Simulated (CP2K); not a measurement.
System: SrCl₂ (space group Fm-3m).

Calculation (CP2K 2026.2): DFT in Gaussian orbitals with a plane-wave density, no spin polarisation; energies at scaled volumes of the given cell, shape and fractions fixed, counted from the fit's minimum, third-order Birch-Murnaghan fit. All runs: no spin polarisation.

k mesh 7×7×7; occupations Fermi–Dirac; smearing width 0.05 eV; density cutoff 8163 eV.

Settings that differ: PBEsol: potentials GTH-PBE-with-UZH-TZVP-basis; LDA: potentials GTH-PADE-with-UZH-TZVP-basis.

Predict the pressure against volume, with one curve for each functional. The cases: PBEsol; LDA.

The fitted equilibrium volumes, smallest first, are LDA 26.606, PBEsol 28.058 Å³/atom. The fitted bulk moduli, smallest first, are PBEsol 37.2, LDA 43.3 GPa. For PBEsol, the pressure falls from 2.24 GPa at volume 26.60 Å³/atom to −2.14 GPa at 30.00 Å³/atom, and changes sign near 28.07 Å³/atom. For LDA, the pressure falls from 0.01 GPa at volume 26.60 Å³/atom to −3.96 GPa at 30.00 Å³/atom.

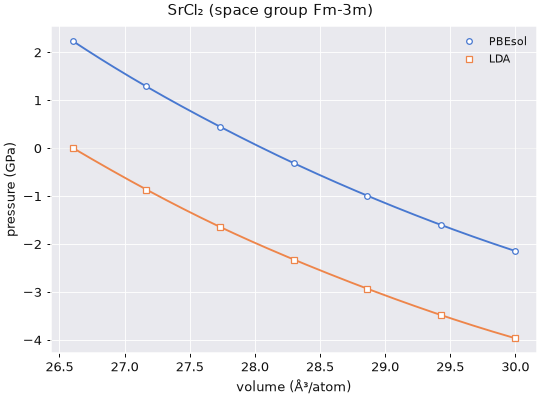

Keep in mind: the fit and the printed pressures may not fully agree, or the minimum may lie near the end of the range (LDA).

Wall time of the runs with 3 atoms in the input: LDA equation of state, 87 s; PBEsol equation of state, 2 min. They ran on one thread of Arm Neoverse V2. Each time covers all that its run computed. The hosts were shared with other jobs.
